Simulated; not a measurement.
# AlO₂: what the fields show

```
Al O
1.0
     2.97632    0.00000    0.00000
     0.00000   10.80567    0.00000
     0.00000    0.00000    3.64661
Al O
4 8
Direct
  0.00000 0.66813 0.25000
  0.50000 0.16813 0.25000
  0.00000 0.33187 0.75000
  0.50000 0.83187 0.75000
  0.00000 0.29418 0.25000
  0.50000 0.79418 0.25000
  0.00000 0.70582 0.75000
  0.50000 0.20582 0.75000
  0.00000 0.06107 0.25000
  0.50000 0.56107 0.25000
  0.00000 0.93893 0.75000
  0.50000 0.43893 0.75000
```

Space group Cmcm; a cell that goes back to a database of computed crystals (as listed there, or changed since), not necessarily the ambient phase; computed pressure about −6 GPa in this cell; spin-polarised.

Theory: DFT r2SCAN, scalar-relativistic, plane waves, PAW.

The density is the valence pseudo-density of a PAW calculation; it isn't the true density close to the nuclei.

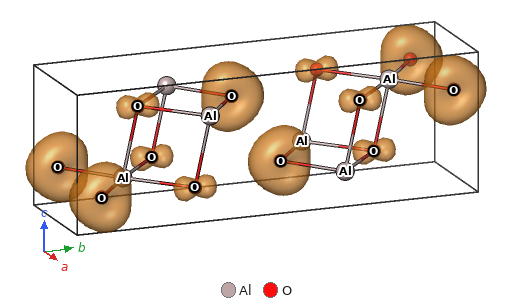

Figure 1. Isosurface of the magnetisation density (up minus down) at +0.1 e/Å³ (orange), seen slightly off an axis. Sticks mark near contacts.

Q: Where is the spin, and how is it ordered?

A: The largest spin moments sit on O: +0.8 μB (×4) in one cell of 12 atoms: parallel main moments (a ferromagnetic arrangement) in this solution. The cell of the calculation (6 atoms) carries 2.0 μB of net spin moment.

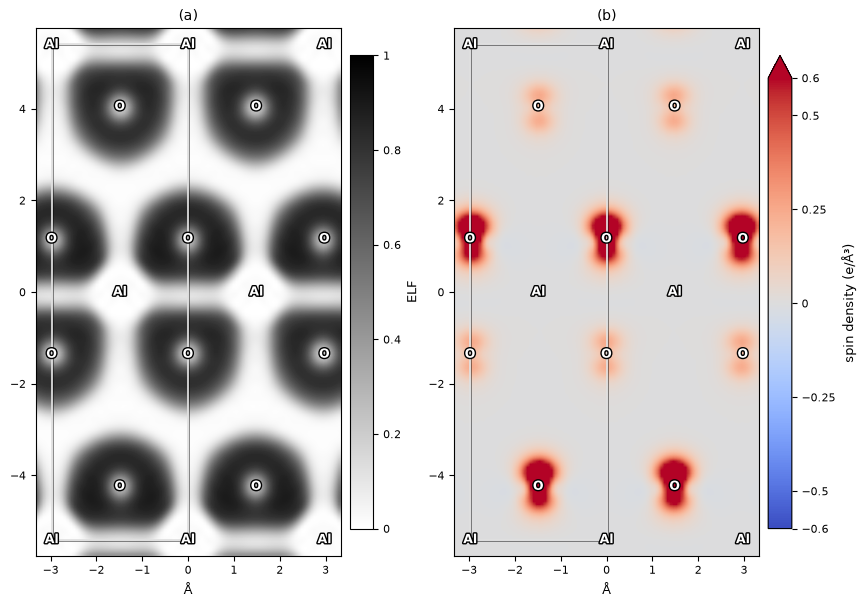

Figure 2. (a) electron localisation function; (b) spin density (up minus down) on the (001) plane of the conventional cell.

Q: Read the bonding off the picture.

A:
- Atoms in the plane: Al and O.
- Al–O (1.88 Å): the ELF peaks at about 0.90 in the valence shell of O, 0.7 Å from its nucleus, and is about 0.85 at the midpoint.
- Al–O (2.02 Å): the ELF peaks at about 0.85 in the valence shell of O, 0.7 Å from its nucleus, and is about 0.75 at the midpoint.
- The ELF also peaks beside O, away from the bonds: non-bonding electrons, paired or unpaired.

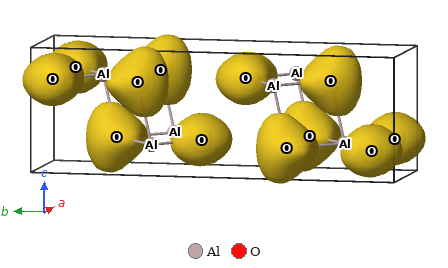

Figure 3. Isosurface of the ELF at 0.7 (yellow), seen at an oblique angle. Core shells and regions of very low density are left out. Sticks mark near contacts.

Q: Describe the localisation domains.

A: At this value the surface marks out eight regions on O in which the atom's valence shell and bonds are merged, counted in one cell of 12 atoms. Any copies at cell faces, edges or corners count once. Along the contacts the grid gives the following. Al–O (1.87 Å): the ELF peaks at about 0.85 in the valence shell of O, 0.6 Å from its nucleus, and is about 0.85 at the midpoint.

Q: Does the calculation make it a metal, or give it a gap?

A: It is metallic or semimetallic at this level of theory: no gap opens.

The r2SCAN single point behind this (6 atoms in its input) took 3.2 min (wall time) on one thread of Arm Neoverse V1, with a peak memory of 1 GiB. The command was `dft run input.yaml --threads 1 --pin off --max-ram 2560MiB --backend cpu --events-out ev --progress --plain --runs-dir out`. The host was shared with other jobs. The program was a development build.
